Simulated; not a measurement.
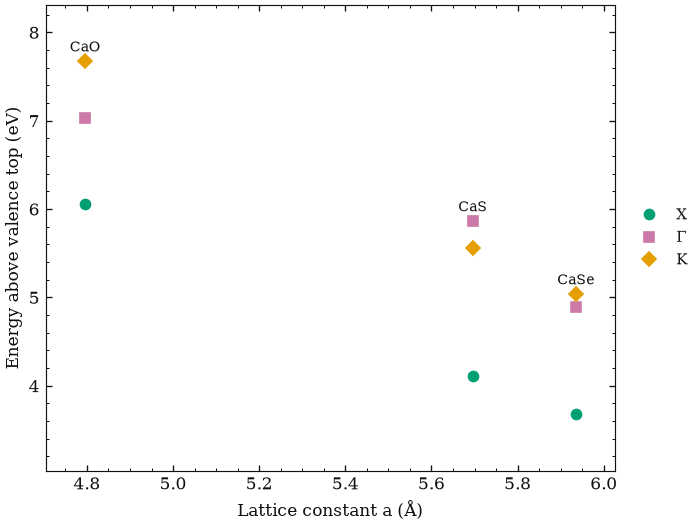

Lowest conduction level at each named k point, counted from the valence-band top at Γ, for three rocksalt crystals against the lattice constant, each in a cell relaxed with r2SCAN. All by the program with PBE0, without spin-orbit coupling, no moments; potentials: built-in PAW set.

Question: How does the value at Γ change from O to Se?

Answer: CaO 7.03, CaS 5.86 and CaSe 4.89 eV: it falls at each step to the heavier element.

Question: With the valence top at Γ, which of these have their lowest conduction level there too?

Answer: Not one of them; CaO has it at X, CaS has it at X and CaSe has it at X.

| compound | a (Å) | k mesh | X (eV) | Γ (eV) | K (eV) |
| --- | --- | --- | --- | --- | --- |
| CaO | 4.795 | 6×6×6 | 6.05 | 7.03 | 7.67 |
| CaS | 5.696 | 6×6×6 | 4.11 | 5.86 | 5.56 |
| CaSe | 5.935 | 6×6×6 | 3.68 | 4.89 | 5.04 |

The k mesh is thin for exact exchange. The PAW data sets were made with another functional. CaSe: spin-orbit coupling is left out, which matters for Se.

Time and hardware: 3 timed runs behind this (PBE0 single point; inputs of 2 atoms) needed 15 to 69 s of wall time each, on 2 threads of AMD EPYC 7R43 (Zen 3) or Arm Neoverse V1 (where recorded). Some hosts were shared, and the program was a development build.
